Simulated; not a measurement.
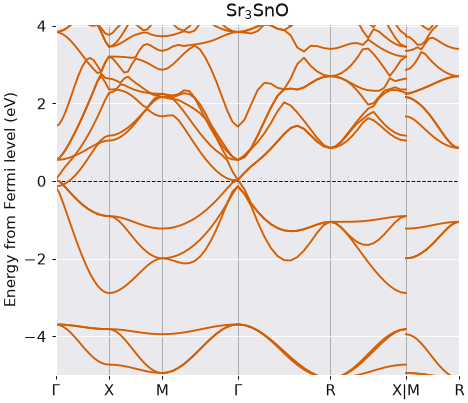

Describe the figure.

Band structure of cubic antiperovskite-type Sr3SnO, space group Pm-3m, 5 atoms in the cell (cubic a = 5.120 Å). Level of theory: BLYP, built-in PAW, no spin polarisation, no spin-orbit coupling, 5×5×5 k mesh, 420 eV cutoff, Fermi-Dirac smearing of 0.05 eV. Energies are counted from the Fermi level.

A metal: bands cross the Fermi level along this path. At X the nearest levels lie 0.90 eV below and 1.04 eV above the Fermi level.

The bands touch or lie closer than the smearing at an even electron count, and semilocal functionals can close small gaps, so the real material need not be a metal. The PAW data sets were made with another functional. The cell is at 3 GPa in this functional.

Run time: the BLYP band structure behind this (5 atoms in its input) took 32 s of wall time on 2 threads of AMD EPYC 7571. The host was shared, and the program was a development build.
